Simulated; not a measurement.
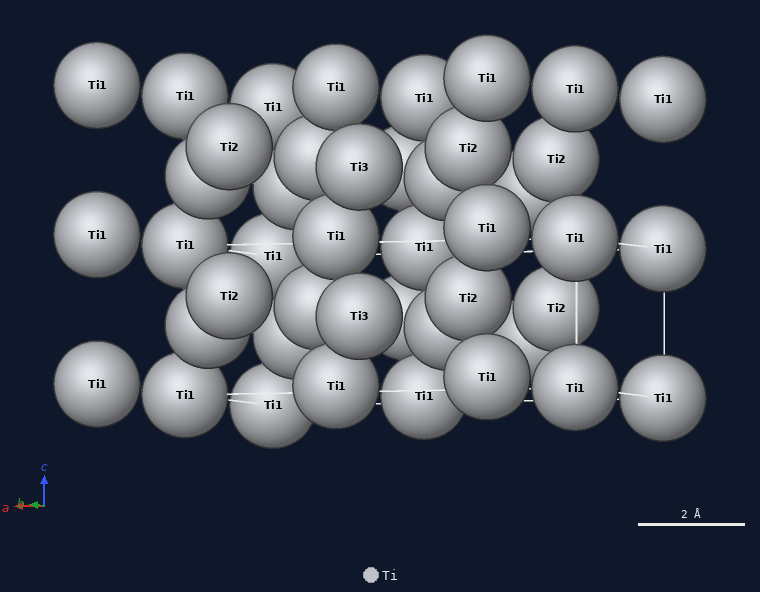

**Figure 1.** The input geometry (spheres-only view of the cell 2 times as large as that of the calculation, set on its symmetry axes, repeated 1 × 2 × 2, seen at an oblique angle; atoms are numbered from 1 in the order of the input). An atom can appear more than once, as a periodic image.

**Single-point calculation of Ti**

System: Ti (C2, 3 atoms in the cell).
Method: DFT, PBE, plane waves, PAW, PAW set soft_1, Ueff = 40 eV on Ti d, no spin polarisation.

The structure derives from a Materials Project entry. Some settings of this run were made unusual or wrong on purpose. Figures and captions count atoms from 1; the log counts them from 0 in places.

## The input
```yaml
crystal:
  lattice:
    - [4.5790987804, 0.0, 0.0]
    - [-2.2895493902, 3.9656158702, 0.0]
    - [0.0, 0.0, 2.8317615649]
  atoms:
    - { symbol: Ti, position: [-0.0164442838, 0.0, 0.0] }
    - { symbol: Ti, position: [0.3415554752, 0.6666666667, 0.4237223915] }
    - { symbol: Ti, position: [0.6748888086, 0.3333333333, 0.5762776085] }
basis:
  ecutwfc: 520.0
kpoints:
  mp_grid: { grid: [12, 12, 14] }
hamiltonian:
  xc: pbe
  pseudopotentials: { kind: paw, paw: { folder: soft_1 } }
  hubbard: { sites: [{ species: Ti, l: d, u_eff: 40.0 }] }
scf:
  occupations: { method: gaussian, width: 0.15 }
  max_iter: 60
output:
  forces: true
  eigenvalues: true
  stress: true
```

Machine: 2 threads of Arm Neoverse N1, 98 GiB of memory available, shared host.

Launch command:
```bash
dft run input.yaml --threads 2 --pin off --max-ram 4096MiB --backend cpu --events-out ev --progress --plain --runs-dir out
```

## Log
```
Ti: projections on atomic orbitals take those of the free atom [Ne] 3s2 3p6 3d2 4s2, of charge +0.00 (hamiltonian.pseudopotentials.projection_atoms); the dataset's partial waves leave at most 4.5e-7 of an orbital's norm unspanned inside its sphere
Engine: dft, aarch64-unknown-linux-gnu
Pseudopotentials: kind: paw
Pseudopotential: Ti, paw, valence charge 12, recommended cutoff 420 eV (normal), [file]
Functional definition: PBE
  parameter kappa = 0.804
  parameter beta = 0.06672455060314922
  exchange = pbe_x(kappa = kappa, mu = beta*pi^2/3)
  correlation = pbe_c(beta = beta)
Crystal: 3 atoms, lattice volume = 51.422 Å³
Basis set: ecut = 520 eV, 1385 PW (Γ), exchange–correlation on 72×72×48 points (8 copies of the dense FFT grid, shifted against one another)
Bands: 22, of which v1, the nominal top of the filled ones, is band 18 counted from 1 (17 counted from 0)
Symmetry: 2 space group operations
Space group: C2 (ITA 5), of the structure as read, at distance tolerance 3.7e-5 Å
k-points: 554 of 2016 (time reversal used)
Non-local potential: Ti, projectors of the file, l = 0: 3, l = 1: 2, l = 2: 3, l = 3: 1
PAW form: soft (Blöchl's): semilocal exchange-correlation on the pseudo side does not see the compensation charge
PAW one-centre angular grid: Ti, 590 points (default); XC on 64 Gauss nodes
Initial density: superposition of atomic densities (chi_scale 0.1, normalization cell)
Initial wavefunctions: pseudopotential atomic-orbital guess
Functional: x = pbe(κ = 0.804, μ = 0.2195149727645171), c = pbe(β = 0.06672455060314922)
SCF iter   1: F=—  HF=-7406.127203 eV  |F-HF|=—  |Δ(HF+E_count)|=         —  Δρ=2.03e-1  dr2=2.46e1  ethr=3.10e-3  ⟨swp⟩=6.8  Hψ=130889  notcnv=0  defer=11
automatic band count: the SCF goes on with 26 bands, as 22 were too few: the levels above may hold too much charge
preconditioner: auto → none  [metal: Δε(μ)=0.007 eV  Ē_g=8.127 eV  σ=0.150 eV  W_gap=0.03  n_scr=8 (ndim 8)  ℏωp=17.9 eV  f_vac=0.000  D(μ)=1.86/eV (n_scr^D=8)  sad-step TF]
SCF iter   2: F=—  HF=-7407.458229 eV  |F-HF|=—  |Δ(HF+E_count)|=    1.33e0  Δρ=1.14e-1  dr2=7.71e0  ethr=3.10e-3  ⟨swp⟩=5.2  Hψ=43278  notcnv=0  defer=1070
SCF iter   3: F=—  HF=-7413.926140 eV  |F-HF|=—  |Δ(HF+E_count)|=    6.47e0  Δρ=1.96e-2  dr2=2.16e-1  ethr=3.10e-3  ⟨swp⟩=13.1  Hψ=102509  notcnv=0  defer=1926
SCF iter   4: F=—  HF=-7414.190918 eV  |F-HF|=—  |Δ(HF+E_count)|=   2.65e-1  Δρ=8.40e-3  dr2=5.62e-2  ethr=6.00e-4  ⟨swp⟩=5.6  Hψ=35785  notcnv=0  defer=1871
SCF iter   5: F=—  HF=-7414.177246 eV  |F-HF|=—  |Δ(HF+E_count)|=   1.37e-2  Δρ=3.34e-3  dr2=9.86e-3  ethr=1.56e-4  ⟨swp⟩=4.3  Hψ=32009  notcnv=0  defer=1773
SCF iter   6: F=—  HF=-7414.178928 eV  |F-HF|=—  |Δ(HF+E_count)|=   1.68e-3  Δρ=8.80e-4  dr2=5.10e-4  ethr=2.74e-5  ⟨swp⟩=4.1  Hψ=28325  notcnv=0  defer=1742
SCF iter   7: F=—  HF=-7414.179979 eV  |F-HF|=—  |Δ(HF+E_count)|=   1.05e-3  Δρ=3.74e-4  dr2=1.30e-4  ethr=1.42e-6  ⟨swp⟩=3.7  Hψ=25595  notcnv=0  defer=1726
SCF iter   8: F=—  HF=-7414.179941 eV  |F-HF|=—  |Δ(HF+E_count)|=   3.86e-5  Δρ=2.46e-4  dr2=3.18e-5  ethr=3.60e-7  ⟨swp⟩=4.0  Hψ=28163  notcnv=0  defer=1720
SCF iter   9: F=—  HF=-7414.179964 eV  |F-HF|=—  |Δ(HF+E_count)|=   2.35e-5  Δρ=4.31e-5  dr2=8.23e-7  ethr=8.83e-8  ⟨swp⟩=3.2  Hψ=25245  notcnv=0  defer=1720
SCF iter  10: F=-7414.179964 eV  HF=-7414.179964 eV  |F-HF|=1.83e-8  |Δ(HF+E_count)|=   1.96e-7  Δρ=6.97e-6  dr2=2.38e-8  ethr=2.78e-10  ⟨swp⟩=26.7  Hψ=155080  notcnv=0
SCF 1 converged in 10 iterations: F = -7414.179964 eV  dr2 = 2.38e-8
  greatest PAW one-centre occupation: 0.999 electrons in one spin orbital (limit 2), on the Ti atom at site 0 (counted from 0), in its partial waves of l = 0
```

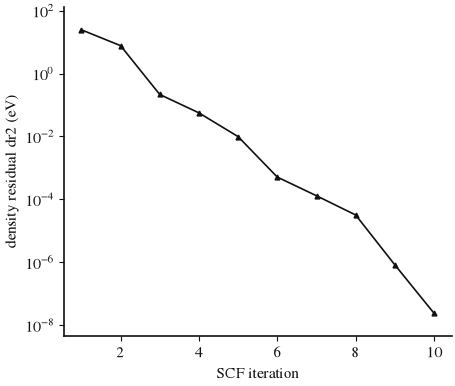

**Figure 2.** Convergence of the self-consistent field: density residual dr2 against the SCF iteration. The residual falls at every step.

```
SCF converged after 10 iterations
Free energy (F): -7414.179964 eV
Harris-Foulkes:  -7414.179964 eV  (|F-HF|=1.83e-8)
Internal energy: -7414.161947 eV  (E = F + TS)
E sigma→0 (E₀):  -7414.170956 eV
Entropy (-TS):   -0.018017 eV (-6.006 meV/atom)
Fermi energy:    23.727651 eV
--- Per-component energies (eV) ---
  E_band       = -488.435864
  E_kinetic    = 863.099638
  E_local      = -2432.054768  (includes V_loc(G=0)·N_el)
  E_nonlocal   = 168.700434
  E_hartree    = 922.823453
  E_xc         = -352.703884
  E_vxc        = -441.365519  (∫ρ·V_xc dr)
  E_hubbard    = 3.498863  (on-site DFT+U / exact-exchange correction)
  E_vhub       = 3.476659  (the Hubbard potential's part of the band-sum identity)
  E_paw        = -3109.891798  (= ΣΔE_a)
  E_vpaw       = -495.932286  (= ΣTr[D̂ρ^β])
  E_aug_tail   = -0.000079  (compensation charges beyond the density's cutoff)
  E_ewald      = -3477.633807
  E_smearing   = -0.018017  (= −TS)
  E_closure    = -0.000000  (closes the sum)
  Σ components = -7414.179964   (vs F -7414.179964, Δ=0.00e0)
--- Forces (eV/Å), atoms counted from 1 ---
  atom   1  Ti     3.51447355     0.00000000    -0.00000000
  atom   2  Ti    -1.75724073    -0.16455142    -0.67115664
  atom   3  Ti    -1.75724073     0.16455142     0.67115664
  max |Σ_I F_I| component: 7.90e-6 eV/Å
--- Stress (GPa, compression-positive) ---
      297.211401       0.000000      -0.000000
        0.000000     297.332704      -0.301745
       -0.000000      -0.301745     282.080745
  P = ⅓ Tr σ = 292.2083 GPa (2922.083 kbar)
--- Band table (eV; the first three rows and the last of 554) ---
  k-point 0: bands = ["-47.4234", "-47.1622", "-47.1072", "-23.4643", "-23.4635", "-23.1958", "-23.1917", "-23.1237", "-23.0440", "-22.9931", "-22.9906", "-22.9834", "7.1208", "18.9282", "18.9360", "19.5197", "19.5294", "20.9824", "21.0193", "26.3137", "28.9986", "30.4957", "30.5463", "30.5964", "30.6173", "30.7327"]
  k-point 1: bands = ["-47.4200", "-47.1736", "-47.1124", "-23.4651", "-23.4643", "-23.1914", "-23.1871", "-23.1324", "-23.0551", "-22.9999", "-22.9947", "-22.9919", "7.2340", "19.0548", "19.0627", "19.6265", "19.6363", "20.9980", "21.0818", "25.3037", "29.3454", "30.3691", "30.4175", "30.5882", "30.6028", "30.8180"]
  k-point 2: bands = ["-47.4065", "-47.2004", "-47.1258", "-23.4677", "-23.4668", "-23.1800", "-23.1744", "-23.1595", "-23.0881", "-23.0456", "-22.9994", "-22.9964", "7.5767", "19.4071", "19.4149", "19.9350", "19.9447", "21.0619", "21.2264", "23.5656", "29.5967", "29.9122", "29.9539", "30.2215", "30.2673", "30.4638"]
  k-point 553: bands = ["-47.1868", "-47.1194", "-46.9808", "-23.5917", "-23.4643", "-23.3908", "-23.3185", "-23.2897", "-23.2032", "-23.0968", "-23.0303", "-23.0260", "14.8054", "15.3412", "18.0576", "19.1801", "19.2231", "20.0145", "24.6471", "25.1550", "25.8624", "26.8024", "28.6400", "28.6936", "29.6893", "29.7035"]
Occupation matrices written to [file]
```

## Outcome

| quantity | value |
| --- | --- |
| outcome | converged |
| space group (tolerance 0.01 Å) | C2 (5) |
| electrons treated | 36 |
| free energy | −7414.1800 eV |
| Fermi energy | 23.728 eV |
| gap on the k-point mesh | none (metallic) |
| pressure | 292.21 GPa |
| largest force (length of the vector) | 3.514 eV/Å |
| wall time | 3.7 min (CPU time 7.5 min) |
| peak memory | 1.6 GiB |

The input was spoiled on purpose: an enormous or negative U (`hamiltonian.hubbard`). Such a U lies far outside the physical range. The run converged all the same; its numbers are those of the faulty input and shouldn't be used.
